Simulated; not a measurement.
System: Al₂Ru, space group Fddd (No. 70).

Starting cell:
```
CELL_PARAMETERS angstrom
0.00000 3.98765 4.38508
2.35057 0.00000 4.38508
2.35057 3.98765 0.00000
ATOMIC_POSITIONS crystal
Al 0.07895 0.42105 0.07895
Al 0.42105 0.07895 0.42105
Al 0.17105 0.82895 0.17105
Al 0.82895 0.17105 0.82895
Ru 0.75000 0.75000 0.75000
Ru 0.50000 0.50000 0.50000
```

Calculation: all atoms of one element of a crystal moved along a line, all else fixed, by plane-wave density functional theory with PAW datasets, free energies less that of the undisturbed cell; scalar-relativistic. Level: PBEsol, no spin polarisation.

| setting | value |
| --- | --- |
| wave cutoff | 420 eV |
| k mesh | 10×10×10 |
| occupations | Gaussian |
| smearing width | 0.03 eV |
| k shift | (0, 0, 0) (mesh steps) |
| start | relaxed |
| moved element | Al |
| direction | (0.458, −0.2454, −0.8544) (Cartesian unit vector) |

What does the calculation give for the energy change and force along the direction (sum over moved atoms) against displacement? The displacement takes the values −0.100, −0.050, 0.000, 0.075 Å.

The energy rises on both sides of the starting structure, which is therefore a minimum along this path. The energy change is 0.1005 eV/cell at displacement −0.100 Å and 0.0564 eV/cell at 0.075 Å; the lowest computed point is at displacement 0.000 Å (0.0000 eV/cell), and no other minimum shows among the points. The force along the direction (sum over moved atoms) falls from 2.02 eV/Å at displacement −0.100 Å to −1.51 eV/Å at 0.075 Å, and changes sign near 0.000 Å.

```csv
displacement (Å),energy change (eV/cell),force along the direction (sum over moved atoms) (eV/Å)
-0.100,0.1005,2.02
-0.050,0.0250,1.00
0.000,0.0000,0.00
0.075,0.0564,-1.51
```

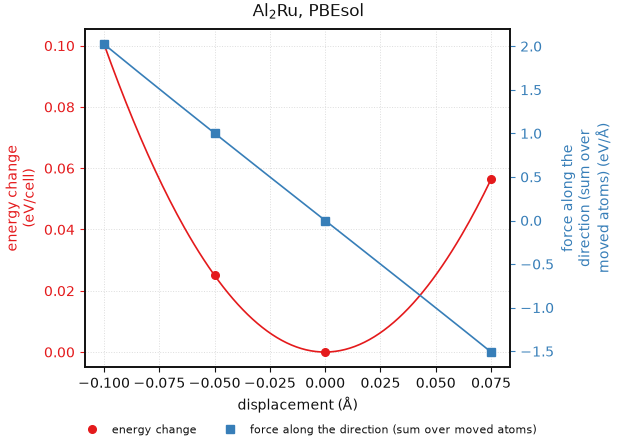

Cost: 4 of the runs behind this (PBEsol single point; inputs of 6 atoms) took 17 s to 2.2 min of wall time each, on one thread of Arm Neoverse V2. Launch command: `dft run input.yaml --threads 1 --pin off --max-ram 2560MiB --backend cpu --events-out ev --progress --plain --runs-dir out`. The hosts were shared, and the program was a development build.
